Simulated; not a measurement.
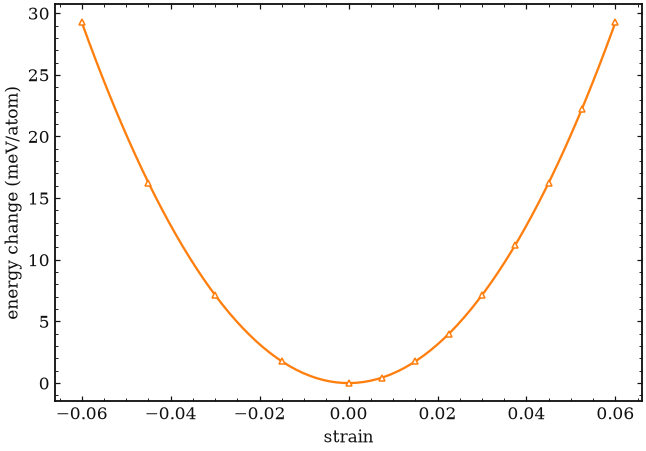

The picture above shows the energy change against strain.

Computed with an electronic-structure code: homogeneous strain of a crystal along one Voigt pattern with engineering shear, fractional coordinates fixed, by plane-wave density functional theory with PAW datasets, free energies less that of the undisturbed cell, pressure positive in compression; scalar-relativistic. Level: r2SCAN, no spin polarisation.

**For which of these solids was it computed?**
A. Ir, Fm-3m (No. 225), 14.1 Å³/atom, strain pattern [0, 0, 1, 0, 0, 0]
B. WSe₂, P-3m1 (No. 164), 38.2 Å³/atom, strain pattern [1, -1, 0, 0, 0, 0]
C. TaN, P-6m2 (No. 187), 10.8 Å³/atom, strain pattern [0, 0, 0, 0, 0, 1]

C, TaN: energy change from 0.00 meV/atom to 29.26 meV/atom. The others give: Ir, energy change from 0 meV/atom to 883 meV/atom; WSe₂, energy change from 0 meV/atom to 570 meV/atom.

For Ir, limits of the calculation: reference crystal is not relaxed.

For TaN, limits of the calculation: reference crystal is not relaxed.

Time and hardware: 25 of the runs behind this (r2SCAN single point) needed 5.5 to 64 s of wall time each (median 34 s), on one thread of various AMD EPYC, Arm Neoverse and Intel Xeon processors. The hosts were shared with other jobs. The program was a development build.
